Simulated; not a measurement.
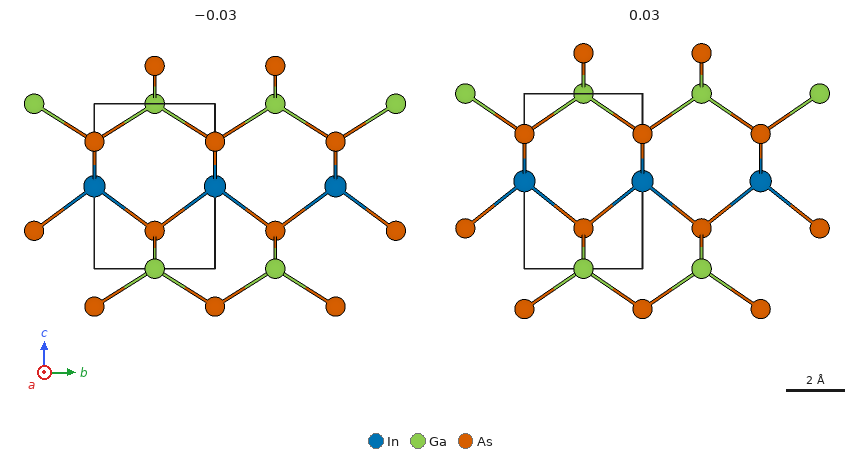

Crystalline InGaAs₂ (set up in P-4m2), under uniaxial strain along c (a, b and atoms relaxed), with energies (extrapolated to zero smearing) counted from the relaxed crystal, which is the row at zero. The picture shows the first and the last member. Style: ball-and-stick. Shown: the cell of the calculation, repeated 1 × 2 × 1 with one cell outlined, along the a axis.

Computed with an electronic-structure code: DFT PBEsol, scalar-relativistic, plane waves, PAW. (plane-wave cutoff 420 eV; k-point mesh 12 × 12 × 10; occupations gaussian; smearing width 0.1 eV; no spin polarisation; force threshold 0.008 eV/Å)

```json
{"strain": "−0.03", "energy (meV/atom)": "4.23", "a (Å)": "4.188", "c (Å)": "5.727"}
{"strain": "−0.02", "energy (meV/atom)": "?", "a (Å)": "?", "c (Å)": "?"}
{"strain": "−0.01", "energy (meV/atom)": "0.49", "a (Å)": "4.158", "c (Å)": "5.845"}
{"strain": "0.0", "energy (meV/atom)": "0.00", "a (Å)": "4.144", "c (Å)": "5.904"}
{"strain": "0.01", "energy (meV/atom)": "0.47", "a (Å)": "4.129", "c (Å)": "5.963"}
{"strain": "0.02", "energy (meV/atom)": "1.92", "a (Å)": "4.115", "c (Å)": "6.022"}
{"strain": "0.03", "energy (meV/atom)": "4.39", "a (Å)": "4.102", "c (Å)": "6.081"}
```

> Estimate the missing row from the others, and compare with the calculation.

A parabola through three neighbouring rows (−0.03, −0.01, 0.0) gives, with Lagrange weights, (0.3333)(4.23) + (1.0000)(0.49) + (−0.3333)(0.00) = 1.90 meV/atom. The calculation gives 1.91 meV/atom (a = 4.173 Å, c = 5.786 Å). The estimate is 0.01 meV/atom too low. From the first member to the last: As–In 2.603 → 2.625 Å, As–Ga 2.473 → 2.484 Å.

The whole series:

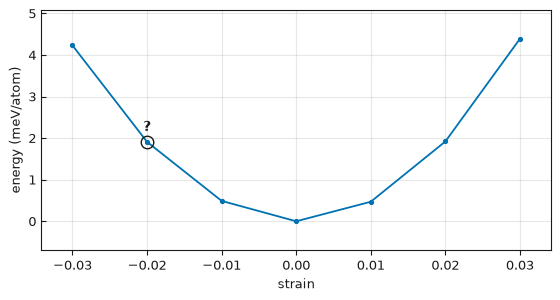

Wall times with 4 atoms in the input, where recorded: PBEsol single point, 50 s on one thread of Intel Xeon Platinum 8259CL (Skylake/Cascade Lake); PBEsol cell relaxation (6 runs), 2.5 to 2.9 min each on one thread of AMD EPYC 7R43 (Zen 3). Launch command: `dft run input.yaml --threads 1 --pin off --max-ram 2560MiB --backend cpu --events-out ev --progress --plain --runs-dir out`. This isn't a like-for-like benchmark. The hosts were shared, and the program was a development build.
